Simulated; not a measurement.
Single-point calculation, with input and output: CuC₂₄ (part 3 of 4)

The same run, continued: CuC₂₄ (slab, 25 atoms in the cell); DFT PBE+D3(BJ), scalar-relativistic, plane waves, PAW, PAW set soft_1, spin-polarised; cutoff 420 eV, 6×4×1 k-mesh, Gaussian smearing of 0.05 eV, collinear spins. The structure derives from an entry of the Crystallography Open Database.

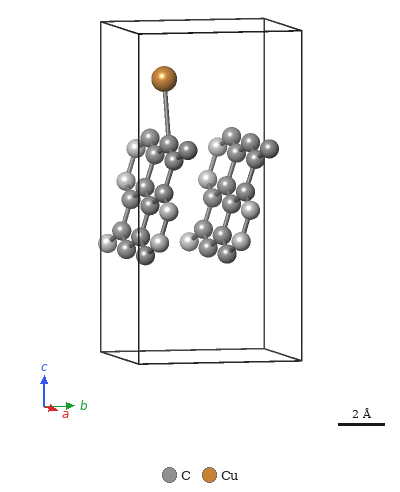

The input geometry (ball-and-stick view of the cell of the calculation, with the vacuum cut short, seen slightly off an axis; neighbours outside the cell are drawn fainter). An atom can appear more than once, as a periodic image.

### Output, continued
```
SCF iter  37: F=-12624.494044 eV  HF=-12624.494085 eV  |F-HF|=4.03e-5  |Δ(HF+E_count)|=   2.15e-4  Δρ=6.54e-5 (↑6.54e-5 ↓5.64e-5)  dr2=5.47e-5  dr2_m=1.41e-5  M=-1.008 μB ∫|m|=10.227 μB  β_m=0.70  ethr=1.84e-7  p=0.264 e·Å  D=6.17e-2 V/Å  ΔV_dip=-1.36 eV  dr2_dipole=5.59e-6  V_vac-E_F(+/−)=3.81/5.17 eV  ⟨swp⟩=3.0  Hψ=4029  notcnv=0  defer=510
SCF iter  38: F=-12624.494077 eV  HF=-12624.494131 eV  |F-HF|=5.40e-5  |Δ(HF+E_count)|=   4.60e-5  Δρ=4.07e-5 (↑3.83e-5 ↓4.07e-5)  dr2=5.16e-5  dr2_m=6.63e-6  M=-1.005 μB ∫|m|=10.260 μB  β_m=0.67  ethr=4.76e-8  p=0.265 e·Å  D=6.18e-2 V/Å  ΔV_dip=-1.37 eV  dr2_dipole=2.10e-5  V_vac-E_F(+/−)=3.80/5.17 eV  ⟨swp⟩=3.5  Hψ=4361  notcnv=0  defer=510
SCF iter  39: F=-12624.494128 eV  HF=-12624.494134 eV  |F-HF|=5.41e-6  |Δ(HF+E_count)|=   3.09e-6  Δρ=1.46e-5 (↑1.41e-5 ↓1.46e-5)  dr2=6.27e-6  dr2_m=6.53e-7  M=-1.006 μB ∫|m|=10.255 μB  β_m=0.67  ethr=4.49e-8  p=0.264 e·Å  D=6.15e-2 V/Å  ΔV_dip=-1.36 eV  dr2_dipole=1.79e-6  V_vac-E_F(+/−)=3.81/5.17 eV  ⟨swp⟩=2.1  Hψ=2996  notcnv=0  defer=510
SCF iter  40: F=-12624.494134 eV  HF=-12624.494134 eV  |F-HF|=5.62e-8  |Δ(HF+E_count)|=   5.96e-9  Δρ=7.70e-6 (↑6.75e-6 ↓7.70e-6)  dr2=6.13e-7  dr2_m=2.97e-7  M=-1.006 μB ∫|m|=10.251 μB  β_m=0.81  ethr=5.45e-9  p=0.263 e·Å  D=6.14e-2 V/Å  ΔV_dip=-1.36 eV  dr2_dipole=1.34e-7  V_vac-E_F(+/−)=3.81/5.17 eV  ⟨swp⟩=2.9  Hψ=3508  notcnv=0  defer=510
SCF iter  41: F=-12624.494135 eV  HF=-12624.494135 eV  |F-HF|=8.47e-8  |Δ(HF+E_count)|=   9.99e-7  Δρ=2.40e-6 (↑2.08e-6 ↓2.40e-6)  dr2=1.52e-7  dr2_m=1.63e-8  M=-1.006 μB ∫|m|=10.253 μB  β_m=0.78  ethr=5.33e-10  p=0.263 e·Å  D=6.14e-2 V/Å  ΔV_dip=-1.36 eV  dr2_dipole=3.80e-8  V_vac-E_F(+/−)=3.81/5.17 eV  ⟨swp⟩=3.3  Hψ=4051  notcnv=0  defer=510
SCF iter  42: F=-12624.494135 eV  HF=-12624.494135 eV  |F-HF|=2.40e-8  |Δ(HF+E_count)|=   5.49e-8  Δρ=1.01e-6 (↑9.20e-7 ↓1.01e-6)  dr2=3.73e-8  dr2_m=2.67e-9  M=-1.006 μB ∫|m|=10.253 μB  ethr=8.70e-11  p=0.263 e·Å  D=6.14e-2 V/Å  ΔV_dip=-1.36 eV  dr2_dipole=5.18e-9  V_vac-E_F(+/−)=3.81/5.17 eV  ⟨swp⟩=39.0  Hψ=30972  notcnv=0
SCF 1 converged in 42 iterations: F = -12624.494135 eV  dr2 = 3.73e-8
  greatest PAW one-centre occupation: 1.000 electrons in one spin orbital (limit 2), on the Cu atom at site 24 (counted from 0), in its partial waves of l = 0
```

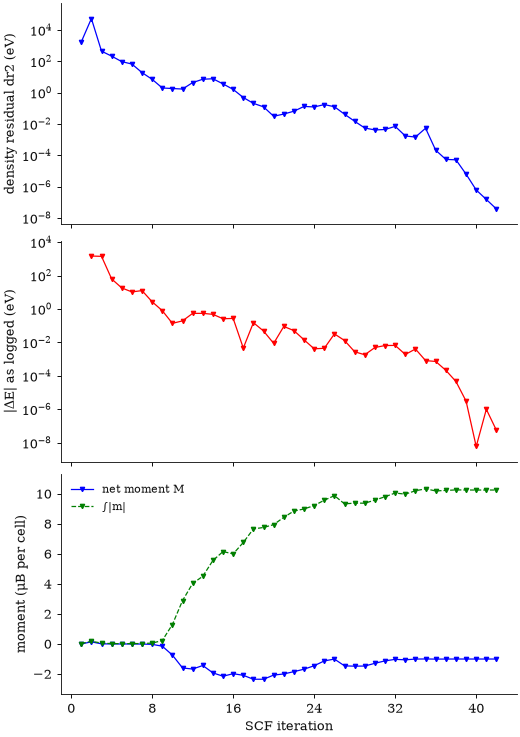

Convergence of the self-consistent field: density residual dr2, size of the energy change and magnetic moment against the SCF iteration. The residual falls unevenly and jumps up by a factor of two or more 4 times on the way down. The net moment goes from 0.0 to −1.0 μB per cell, with excursions between −2.4 and 0.1 on the way.

```
at 2 of the mixer's solves, the last at iteration 31, it left a direction of its history that read negative out of its fit and stepped the other way along it
WARN: The output density's exchange-correlation potential varies sharply where the density is thin. Do not read a vacuum level from v_tot or v_xc, or from such a field of the output density. On a cell that repeats whose density bears no net charge and no dipole along the vacuum's axis use v_es (v_loc + v_h of the components); under efield.dipole_correction with no amplitude use v_es + v_field, which holds any external_charges[].barrier, or the levels of the report's work_function block, which leave it out; under a non-zero efield.amplitude the vacuum is tilted and has no level; on a cell that repeats and bears such a dipole with no correction it is tilted too, and efield.dipole_correction with no amplitude gives each side of its ramp a level where efield: is served; in a cell that repeats whose density bears a net charge (total_charge, or a fill off its count) it is curved and has none; of a slab under crystal.periodic whose density bears no net charge use v_es, which has a level on each side, short of where the two are joined; of another it falls or rises all the way out and has none; of a slab beside external_charges read slab_vacuum_level instead, which it has where they leave it neutral. The grid or the basis barely resolves most such structure, and the values can differ between equally converged runs; as a rule a tighter scf.convergence.dr2_threshold does not remove it. Where the density itself ripples (under the LDA too) a higher basis.ecutwfc lessens it. The files hold the spikes' plane waves up to the density's cutoff. Files: v_tot_of_output_density and the like, and their columns of v_z.tsv (output.write_potential); v_xc_of_output_density and the like, and their columns of v_comp_z.tsv (output.write_potential_components). Measured: with its Gaussian average of σ = 0.25 Å subtracted twice, the exchange-correlation potential is over 0.1 eV at 3574 of the grid points where the equally averaged density (valence and model cores) is under 1e-3 e/Å³, and 1.23 eV at the most among them, at an averaged density of 4.0e-4 e/Å³. The input density's (outcome.potential() and, of a run that writes arrays, v_tot and v_xc) is over 0.1 eV, so measured, at 2862 points of its own thin density, 1.22 eV at the most. See output.write_potential in the manual, Limitations
SCF converged after 42 iterations
Magnetization: -1.0056 μB (56.9972 up, 58.0028 down)
Absolute magnetization: 10.2858 μB (∫|ρ↑−ρ↓|, with the PAW one-centre terms)
Spin contamination: 3.9250 ħ² per cell (⟨S²⟩ above its minimum at these occupations)
Per-site moments (μB) at R_I (Å): [(-0.4294959203311747, 0.5870010537365048), (0.4289186236778909, 0.5870010537365049), (-0.43028570502798374, 0.5870010537365049), (0.42898522351519086, 0.5870010537365047), (0.013034439857742363, 0.5870010537365048), (-0.0157393207741315, 0.5870010537365049), (0.014139204332243775, 0.5870010537365049), (-0.015756135610671042, 0.5870010537365047), (-0.06647800473385043, 0.5834070546655197), (0.06386774420379915, 0.5834070546655199), (-0.06086669617487945, 0.5834070546655199), (0.06382296036142458, 0.5834070546655199), (0.055634323283660365, 0.5834070546655199), (-0.08025119036094237, 0.5834070546655199), (0.062217340573257826, 0.5834070546655197), (-0.08022614322616888, 0.5834070546655199), (-0.02501308197839562, 0.5693368034593469), (0.02059680638296387, 0.5693368034593469), (-0.02138932446217019, 0.569336803459347), (0.020887371231466983, 0.5693368034593471), (0.35693489691656927, 0.5693368034593469), (-0.3893316594758512, 0.5693368034593469), (0.20054028536204996, 0.569336803459347), (-0.3895905354426174, 0.5693368034593471), (-0.0794313734771924, 1.1826342872776583)]
Free energy (F): -12624.494135 eV
Harris-Foulkes:  -12624.494135 eV  (|F-HF|=2.40e-8)
Internal energy: -12624.493654 eV  (E = F + TS)
E sigma→0 (E₀):  -12624.493894 eV
Entropy (-TS):   -0.000481 eV (-0.019 meV/atom)
Fermi energy:    -1.105875 eV
Dipole field:    D = 0.061324 V/Å  (p = 0.262728 e·Å, saw-weighted, corrected)
Work function:   Φ+ = 3.8100 eV   Φ− = 5.1651 eV
Levels:          The Fermi level and band energies are counted from a zero that moves with the ramp; work functions are not
--- Per-component energies (eV) ---
  E_band       = -1579.247550
  E_kinetic    = 2345.295178
  E_local      = -59646.761232  (includes V_loc(G=0)·N_el)
  E_nonlocal   = 1480.628916
  E_hartree    = 28322.962944
  E_xc         = -1176.200145
  E_vxc        = -1449.675673  (∫ρ·V_xc dr)
  E_paw        = -4231.857416  (= ΣΔE_a)
  E_vpaw       = -958.441709  (= ΣTr[D̂ρ^β])
  E_aug_tail   = 0.001390  (compensation charges beyond the density's cutoff)
  E_efield     = 0.008056  (sawtooth field / dipole correction)
  E_vefield    = 3.762775  (∫n·V_field dr)
  E_ewald      = 20284.387762
  E_disp       = -2.959106  (pairwise vdW)
  E_smearing   = -0.000481  (= −TS)
  E_closure    = -0.000000  (closes the sum)
  Σ components = -12624.494135   (vs F -12624.494135, Δ=0.00e0)
--- Forces (eV/Å), atoms counted from 1 ---
  atom   1  C     -0.06750672     0.79552561     2.52581102
  atom   2  C     -0.07099375     0.79535917     2.52900659
  atom   3  C     -0.07531764     0.79393089     2.51491536
  atom   4  C     -0.07098936     0.79437934     2.52967332
  atom   5  C      0.06507654    -1.09034058    -3.42792196
  atom   6  C      0.07168881    -1.10114040    -3.48860626
  atom   7  C      0.07803463    -1.10478530    -3.45227331
  atom   8  C      0.07181743    -1.10150966    -3.48844847
  atom   9  C     -0.03058277     0.30770764     0.94413240
  atom  10  C     -0.04676470     0.34546789     1.08810772
  atom  11  C     -0.06336159     0.31720753     1.04058434
  atom  12  C     -0.04820004     0.34643080     1.09056578
  atom  13  C     -0.06929414     0.27268728     0.47077534
  atom  14  C      0.04205954     0.13316167     0.42068216
  atom  15  C      0.12949242     0.22808293     0.46615939
  atom  16  C      0.04607344     0.13212010     0.41744220
  atom  17  C     -0.00522049    -0.15368834    -0.87571709
  atom  18  C     -0.09227789    -0.01669258    -0.35807724
  atom  19  C     -0.18154795    -0.04996230    -0.41694591
  atom  20  C     -0.11247497    -0.02486752    -0.35705610
  atom  21  C      0.28966001    -0.31998391    -0.11332978
  atom  22  C      0.11062419    -0.15700253    -0.16741816
  atom  23  C     -0.35862185    -0.10861586     2.03645159
  atom  24  C      0.09525680    -0.14040938    -0.16088399
  atom  25  Cu     0.29336470     0.10702553    -1.76753704
  max |Σ_I F_I| component: 9.19e-5 eV/Å
--- Band table (eV; the first three rows and the last of 28) ---
  k-point 0 ↑: bands = ["-111.9675", "-69.4486", "-69.3969", "-69.3304", "-20.0772", "-19.8253", "-18.4501", "-18.2770", "-16.1280", "-15.9629", "-15.9159", "-15.7691", "-15.7472", "-15.6377", "-14.3464", "-14.2894", "-13.9787", "-13.8408", "-12.4099", "-12.2450", "-12.2141", "-12.0408", "-11.7383", "-11.5841", "-8.7388", "-8.6719", "-8.4757", "-8.2572", "-8.2398", "-7.6593", "-7.6164", "-7.2308", "-7.2111", "-7.1337", "-6.8794", "-6.2014", "-6.1238", "-5.7902", "-4.8490", "-4.6317", "-4.5954", "-4.1327", "-3.9498", "-3.7693", "-3.6326", "-3.3159", "-3.1422", "-2.9816", "-2.7532", "-2.7161", "-2.2342", "-2.2168", "-2.1942", "-2.1685", "-2.1366", "-1.5275", "-1.4500", "-0.9570", "-0.5887", "-0.5788", "-0.3414", "-0.1699", "-0.1107", "0.1269", "0.9385", "1.1821", "1.3756", "1.6887", "2.1933", "2.4813", "2.7035", "3.0484", "3.6999", "4.0385", "4.1780", "4.3589", "4.8240", "5.1419", "5.3654", "5.4339", "5.8362", "5.9719", "6.3343"]
  k-point 1 ↑: bands = ["-111.9675", "-69.4486", "-69.3969", "-69.3304", "-20.0457", "-19.8609", "-18.4288", "-18.2990", "-16.1241", "-15.9646", "-15.9120", "-15.7843", "-15.7307", "-15.6441", "-14.3551", "-14.2762", "-13.9838", "-13.8393", "-12.4103", "-12.2412", "-12.2174", "-12.0408", "-11.7375", "-11.5823", "-8.6717", "-8.5478", "-8.4755", "-8.2567", "-8.2406", "-7.6560", "-7.6125", "-7.3986", "-7.2307", "-7.2110", "-6.7936", "-6.2014", "-6.1239", "-5.9563", "-4.8490", "-4.5955", "-4.5647", "-4.1486", "-3.9209", "-3.7687", "-3.4664", "-3.3641", "-3.2997", "-2.9739", "-2.8248", "-2.7138", "-2.2340", "-2.2161", "-2.1942", "-2.1684", "-2.1300", "-1.5043", "-1.3636", "-0.9322", "-0.5915", "-0.5723", "-0.3333", "-0.2062", "-0.1655", "0.1006", "0.9937", "1.2041", "1.4310", "1.6171", "2.1880", "2.5046", "2.7017", "2.9913", "3.8289", "4.1081", "4.5092", "4.6278", "4.8290", "4.9696", "5.2162", "5.5238", "5.7233", "5.9056", "6.2078"]
  k-point 2 ↑: bands = ["-111.9675", "-69.4486", "-69.3969", "-69.3304", "-19.9906", "-19.9202", "-18.3944", "-18.3341", "-16.1200", "-15.9664", "-15.9037", "-15.8112", "-15.6800", "-15.6776", "-14.3614", "-14.2654", "-13.9887", "-13.8379", "-12.4107", "-12.2361", "-12.2221", "-12.0409", "-11.7367", "-11.5806", "-8.6715", "-8.4754", "-8.2563", "-8.2416", "-8.0727", "-7.9931", "-7.6471", "-7.6004", "-7.2307", "-7.2110", "-6.5086", "-6.2874", "-6.2013", "-6.1237", "-4.8490", "-4.5955", "-4.4641", "-4.2009", "-3.7901", "-3.7315", "-3.6797", "-3.3267", "-3.1102", "-3.0879", "-2.9675", "-2.7103", "-2.2338", "-2.2155", "-2.1941", "-2.1684", "-2.1232", "-1.4546", "-1.2955", "-0.9029", "-0.5881", "-0.5712", "-0.3282", "-0.2476", "-0.2277", "0.0676", "1.1048", "1.1737", "1.5146", "1.5183", "2.1480", "2.5043", "2.6985", "3.1803", "3.8105", "4.2640", "4.3537", "4.7625", "4.8418", "5.0325", "5.3734", "5.7248", "5.9432", "5.9906", "6.0860"]
  k-point 13 ↓: bands = ["-111.8913", "-69.3574", "-69.3164", "-69.2977", "-18.9533", "-18.9511", "-18.8437", "-18.8361", "-17.4258", "-17.4218", "-17.3085", "-17.2887", "-15.1425", "-15.1266", "-15.0856", "-15.0804", "-11.4327", "-11.4229", "-11.3716", "-11.3543", "-10.2598", "-10.2586", "-10.1263", "-10.1038", "-9.6079", "-9.6048", "-9.5158", "-9.4838", "-7.9759", "-7.9591", "-7.8927", "-7.8923", "-7.3549", "-7.3540", "-7.3403", "-7.2854", "-7.0105", "-7.0076", "-6.4235", "-6.4206", "-5.3788", "-5.3733", "-4.9025", "-4.8933", "-3.2976", "-3.2938", "-3.2123", "-3.1930", "-2.9558", "-2.9509", "-2.8284", "-2.8228", "-2.4358", "-2.2712", "-2.2234", "-2.2067", "-2.1842", "-1.8809", "-0.6844", "-0.4934", "-0.4932", "-0.2711", "1.3362", "1.3409", "1.7978", "1.8260", "2.1749", "2.8388", "3.7658", "3.9692", "4.0085", "4.2696", "4.4184", "4.4685", "4.6907", "5.2105", "5.3600", "5.5102", "5.5805", "5.7091", "6.0080", "6.1902", "6.2107"]
--- Löwdin populations: 25 sites ---
  site symbol       q [e]    m [muB]
     0      C      3.9240    -1.2171
     1      C      3.9237     1.2145
     2      C      3.9240    -1.2191
     3      C      3.9237     1.2145
     4      C      3.9881     0.1339
     5      C      3.9873    -0.1384
     6      C      3.9881     0.1351
     7      C      3.9873    -0.1384
     8      C      3.9676    -0.1588
     9      C      3.9664     0.1595
    10      C      3.9685    -0.1512
    11      C      3.9665     0.1595
    12      C      3.9602     0.1491
    13      C      3.9563    -0.2025
    14      C      3.9574     0.1632
    15      C      3.9565    -0.2024
    16      C      3.9806    -0.1179
    17      C      3.9854     0.1434
    18      C      3.9818    -0.1152
    19      C      3.9864     0.1436
    20      C      3.9361     1.0839
    21      C      3.9265    -1.1643
    22      C      4.0488     0.5832
    23      C      3.9259    -1.1623
    24     Cu     18.8525    -0.2982
  spilling = 0.008960 (of n_electrons = 115.000000)
```

### File populations.tsv
```
# site	symbol	l	j	q_up	q_dn
# orbitals = lowdin
# n_electrons = 115.000000
# spilling = 0.008960
0	C	0_2S	-	0.440702	0.636218
0	C	1_2P	-	0.912761	1.934349
1	C	0_2S	-	0.636124	0.440529
1	C	1_2P	-	1.932952	0.914095
2	C	0_2S	-	0.440597	0.636252
2	C	1_2P	-	0.911826	1.935299
3	C	0_2S	-	0.636130	0.440537
3	C	1_2P	-	1.932944	0.914048
4	C	0_2S	-	0.458702	0.445398
4	C	1_2P	-	1.602319	1.481689
5	C	0_2S	-	0.444898	0.459445
5	C	1_2P	-	1.479545	1.603431
6	C	0_2S	-	0.458860	0.445323
6	C	1_2P	-	1.602727	1.481170
7	C	0_2S	-	0.444897	0.459439
7	C	1_2P	-	1.479529	1.603432
8	C	0_2S	-	0.440803	0.458698
8	C	1_2P	-	1.463602	1.604494
9	C	0_2S	-	0.458581	0.440919
9	C	1_2P	-	1.604378	1.462510
10	C	0_2S	-	0.441408	0.458630
10	C	1_2P	-	1.467236	1.601217
11	C	0_2S	-	0.458568	0.440894
11	C	1_2P	-	1.604416	1.462626
12	C	0_2S	-	0.466264	0.452612
12	C	1_2P	-	1.588413	1.452952
13	C	0_2S	-	0.446746	0.471039
13	C	1_2P	-	1.430144	1.608341
14	C	0_2S	-	0.467591	0.450519
14	C	1_2P	-	1.592681	1.446585
15	C	0_2S	-	0.446764	0.471037
15	C	1_2P	-	1.430282	1.608445
16	C	0_2S	-	0.441011	0.453907
16	C	1_2P	-	1.490355	1.595325
17	C	0_2S	-	0.455136	0.438821
17	C	1_2P	-	1.609267	1.482178
18	C	0_2S	-	0.440673	0.453127
18	C	1_2P	-	1.492658	1.595371
19	C	0_2S	-	0.455213	0.438868
19	C	1_2P	-	1.609807	1.482544
20	C	0_2S	-	0.595636	0.442391
20	C	1_2P	-	1.914376	0.983685
21	C	0_2S	-	0.433229	0.597221
21	C	1_2P	-	0.947875	1.948189
22	C	0_2S	-	0.560667	0.478396
22	C	1_2P	-	1.755333	1.254408
23	C	0_2S	-	0.433174	0.597103
23	C	1_2P	-	0.948659	1.946991
24	Cu	0_3S	-	0.999589	0.999435
24	Cu	0_4S	-	0.294356	0.633916
24	Cu	1_3P	-	2.999859	2.999788
24	Cu	2_3D	-	4.983310	4.942201
```

A run of the PBE+D3(BJ) single point behind this (25 atoms in its input) took 4 min on 4 threads of Arm Neoverse V1, with a peak memory of 2.4 GiB. Command: `dft run input.yaml --threads 4 --pin off --max-ram 12288MiB --backend cpu --events-out ev --progress --plain --runs-dir out`. The host was shared with other jobs. The program was a development build.
